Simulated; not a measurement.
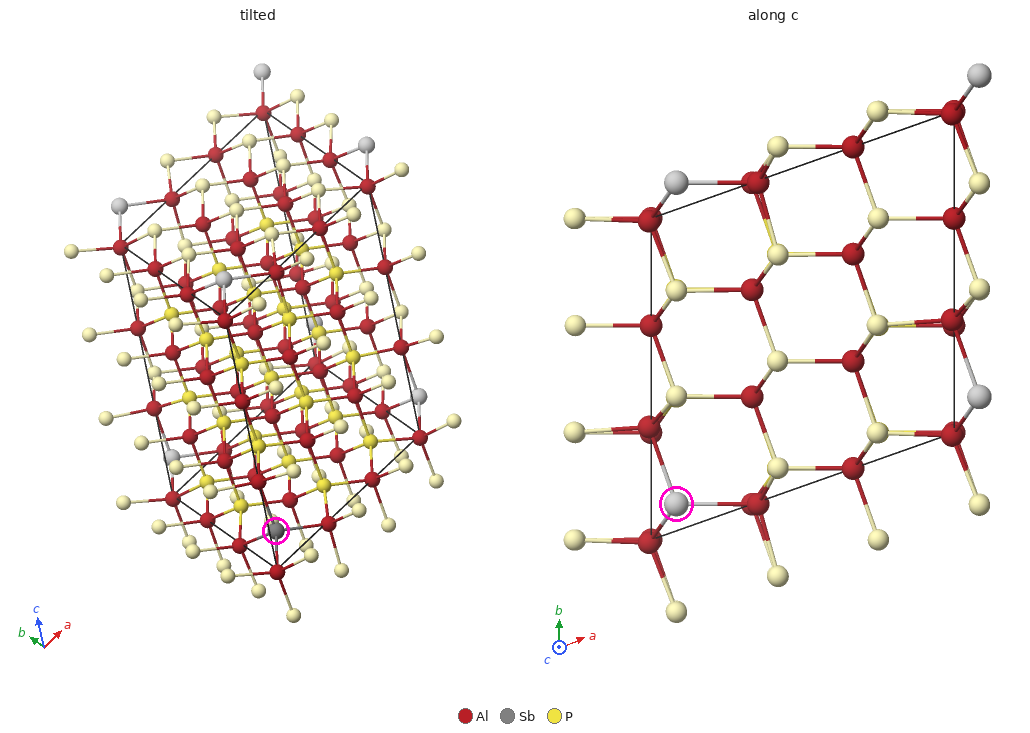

Crystal structure, ball-and-stick style, seen slightly off an axis and along the c axis. Lines trace the edges of the simulation cell. Atoms of adjacent cells appear where they bond to atoms in the box, in fainter colours.

Cell dimensions are a = 11.563 Å, b = 11.563 Å, c = 11.563 Å, α = 60.00°, β = 60.00°, γ = 60.00°.

The composition is Al27SbP26.

To which lattice type does it belong?

Face-centred cubic.

What element is marked by the ring, and how is it coordinated?

It is the only antimony atom in the cell, bonded to four Al in a tetrahedral arrangement at about 2.5 Å.

What is the coordination of P?

Each P has four Al in a tetrahedral arrangement at about 2.3 Å.

What extended units do the bonds make?

The bonds build a three-dimensional framework.

The model was built from a structure as deposited in the Crystallography Open Database, repeated into a supercell with a point defect put in. The atoms were relaxed in a fixed cell with the program, DFT, PBE, plane-wave PAW, scalar-relativistic.

At this level of theory the cell isn't at rest (compressed, at 4 GPa), so its distances can differ from those at equilibrium, the more so the softer the solid.

The run behind this (54 atoms in its input) needed 49 s of wall time on one thread of AMD EPYC 9R45 (Zen 5), with a peak memory of 1.8 GiB. The command was `dft run input.yaml --threads 1 --pin off --max-ram 3072MiB --backend cpu --events-out ev --progress --plain --runs-dir out`. The host was shared, so the time is rough. The program was a development build.
